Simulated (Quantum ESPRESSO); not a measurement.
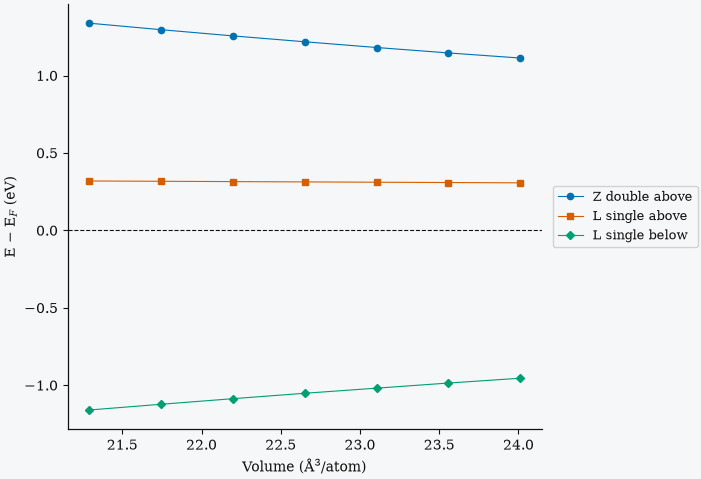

Levels at named k points against volume, from the Fermi level of each run. Each is named by its point, its degeneracy (spin aside) and its side of the Fermi level at the middle volume, where it is the nearest level on that side.

System: PtTe, space group R-3m (No. 166), 4 atoms in the primitive cell. The cell is scaled at fixed shape and fractional positions; at the middle volume, a = 3.963 Å, c = 19.983 Å (hexagonal axes). Computed with Quantum ESPRESSO 7.5: LDA, GBRV 1.5 LDA, no spin polarisation, no spin-orbit coupling, 8×8×8 k mesh, 612 eV cutoff, Fermi-Dirac smearing of 0.05 eV.

**How does each level move against the Fermi level from 21.29 Å³/atom to 24.01 Å³/atom?**

Z double above goes from +1.34 to +1.11 eV, L single above stays near +0.31 eV and L single below goes from −1.16 to −0.95 eV.

**Does any of these levels cross the Fermi level?**

No: each stays on its side over the whole range; the nearest approach is 0.31 eV.

| volume | Z double above (eV) | L single above (eV) | L single below (eV) |
| --- | --- | --- | --- |
| 21.29 Å³/atom | 1.34 | 0.32 | −1.16 |
| 21.75 Å³/atom | 1.30 | 0.32 | −1.12 |
| 22.20 Å³/atom | 1.26 | 0.32 | −1.09 |
| 22.65 Å³/atom | 1.22 | 0.31 | −1.05 |
| 23.10 Å³/atom | 1.18 | 0.31 | −1.02 |
| 23.56 Å³/atom | 1.15 | 0.31 | −0.99 |
| 24.01 Å³/atom | 1.11 | 0.31 | −0.95 |

Spin-orbit coupling is left out, which matters for Pt and Te. The Fermi level is that of this mesh and smearing. The pressure runs from 8 to −8 GPa along the series.

Wall times with 4 atoms in the input: LDA single point (6 runs), 2.5 to 2.8 min each on 2 MPI ranks of Arm Neoverse V1; LDA band structure, 4.3 min on 2 MPI ranks of Arm Neoverse V2. This isn't a like-for-like benchmark. The hosts were shared with other jobs, which can slow a run.
